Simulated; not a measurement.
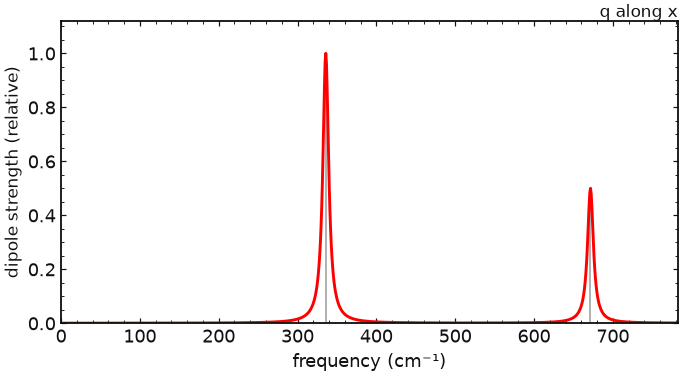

Plotted: polar optical modes, transverse and longitudinal, approaching the zone centre along x. Lines are broadened by Lorentzians of 8.9 cm⁻¹ full width; the spectrum is scaled to its strongest line.

How it was computed, with an electronic-structure code: optical phonons of an insulator on the approach to the zone centre along x, y and z with the field of polar modes, imaginary frequencies are negative; plane waves with PAW datasets. Level: PBE, no spin polarisation.

For which of these solids was it computed?
A. NaCl, Fm-3m (No. 225), 24.2 Å³/atom
B. CsH, Pm-3m (No. 221), 27.1 Å³/atom
C. Li₂S, Fm-3m (No. 225), 15.5 Å³/atom

B, CsH: strongest line at 335.8, highest clear line at 671.6 cm⁻¹. The others give: Li₂S, strongest line at 318.6, highest clear line at 451.3 cm⁻¹; NaCl, strongest line at 131.8, highest clear line at 233.7 cm⁻¹.

For CsH, limits of the calculation: response not fully shown to be converged on the k mesh.

Time and hardware: 3 timed runs behind this (PBE phonon) took 25 to 62 s of wall time each, on one thread of Arm Neoverse N1 (where recorded). Some hosts were shared with other jobs. The program was a development build.
